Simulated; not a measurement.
The structure in question:

```
La O
1.0
     6.73523    0.00000    0.00000
    -3.36762    5.83288    0.00000
     0.00000    0.00000    3.22087
La O
2 3
Cartesian
  0.0000 3.8886 1.6104
  3.3676 1.9443 1.6104
  1.6838 2.9164 0.0000
  3.3676 0.0000 0.0000
  5.0514 2.9164 0.0000
```

Question: Characterise the structure given above.

Answer: The material is La₂O₃. It belongs to space group P6/mmm (No. 191) and has a primitive hexagonal lattice. Atoms per cell: 5 (2 La, 3 O). The coordination shell of La holds six O in a trigonal prismatic arrangement at 2.52 Å. O is coordinated by four La in a distorted square planar arrangement at 2.52 Å. The bonds build a three-dimensional framework.

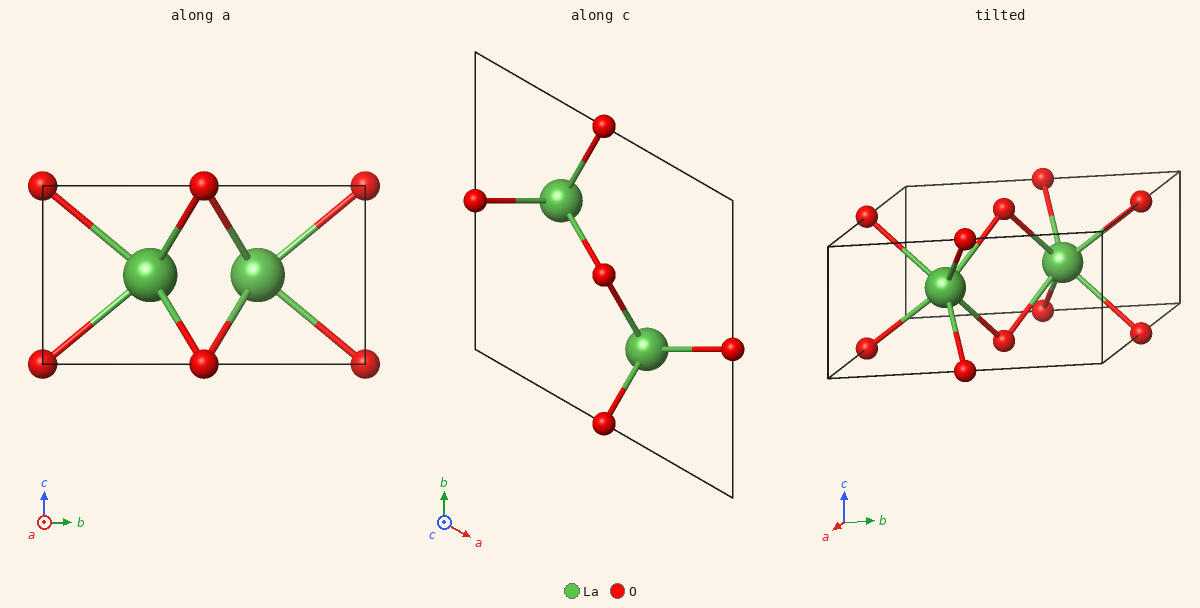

This ball-and-stick model is shown along the a axis, along the c axis and slightly off an axis. The conventional unit cell is drawn as a box. Colours: lanthanum green, oxygen red.

The initial geometry was a structure based on an entry of the Crystallography Open Database. The cell was then strained or its atoms displaced on purpose. An electronic-structure calculation with the program was run on it.

At this level of theory the cell isn't at rest (stretched, at -6 GPa), so its distances can differ from those at equilibrium, the more so the softer the solid.

Timing: the r2SCAN single point behind this (5 atoms in its input) needed 6.2 s (wall time) on 4 threads of Intel Xeon Platinum 8259CL (Skylake/Cascade Lake), with a peak memory of 0.81 GiB. The command was `dft run input.yaml --threads 4 --pin off --max-ram 4608MiB --backend cpu --events-out ev --progress --plain --runs-dir out`. The host was shared, and the program was a development build.
